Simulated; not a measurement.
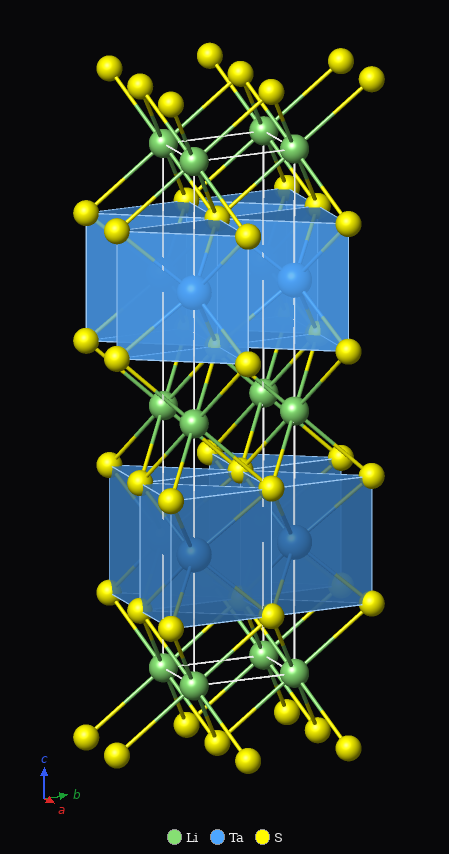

This polyhedral model is shown slightly off an axis. One conventional unit cell is framed, with atoms on its boundary repeated. A few atoms beyond the faces are included.

LiTaS2, space group P6_3/mmc (No. 194), a = 3.348 Å, b = 3.348 Å, c = 12.916 Å, α = 90.00°, β = 90.00°, γ = 120.00°. It goes back to a structure listed in the Materials Project. Earlier steps of the study, as a rule a relaxation of our own, may have changed the cell and positions, so they can lie some per cent off the listed ones. An electronic-structure calculation with the program was run on it.

This one geometry was computed with an electronic-structure code (DFT, plane waves, PAW) at five levels of theory: r2SCAN, HSE06, PBE, PBE with spin-orbit coupling and PBE0. It was relaxed beforehand with r2SCAN.

Question: Which level gives the highest pressure at this volume, and what does that say about its equilibrium volume?

Answer: Highest: PBE (1.2 GPa) and PBE with spin-orbit coupling (1.1 GPa), which points to the largest equilibrium volume. Lowest, with the smallest volume: HSE06 (-1.6 GPa) and PBE0 (-1.6 GPa). Levels within 0.5 GPa of each other can't be told apart.

Question: How does the band gap change with the level of theory?

Answer: PBE with spin-orbit coupling: a gap of 0.71 eV, indirect; PBE: a gap of 0.73 eV, indirect; r2SCAN: a gap of 0.86 eV, indirect; HSE06: a gap of 1.14 eV, indirect; PBE0: a gap of 1.77 eV, indirect.

Question: Collect the results in a table.

Answer:
| level | cutoff (eV) | k-mesh of the run's cell | gap (eV) | pressure (GPa) |
| --- | --- | --- | --- | --- |
| r2SCAN | 500 | 12×12×2 | 0.86 | 0.0 |
| HSE06 | 420 | 6×6×2 | 1.14 | -1.6 |
| PBE | 420 | 12×12×2 | 0.73 | 1.2 |
| PBE with spin-orbit coupling | 420 | 12×12×2 | 0.71 | 1.1 |
| PBE0 | 420 | 6×6×2 | 1.77 | -1.6 |

Gaps are taken on the k-mesh, the band path or extra points of each run.

Run times: 5 timed runs behind this (inputs of 8 atoms) needed 3.2 to 73 s of wall time each (median 14 s), on 4 threads of Intel Xeon Platinum 8488C (Sapphire Rapids). Among them: PBE band structure, 3.2 s; r2SCAN single point, 4.2 s; HSE06 single point, 68 s; PBE0 single point, 73 s. Launch command: `dft run input.yaml --threads 4 --pin off --max-ram 5529MiB --backend cpu --events-out ev --progress --plain --runs-dir out`. This isn't a like-for-like benchmark. The hosts were shared with other jobs. The program was a development build.
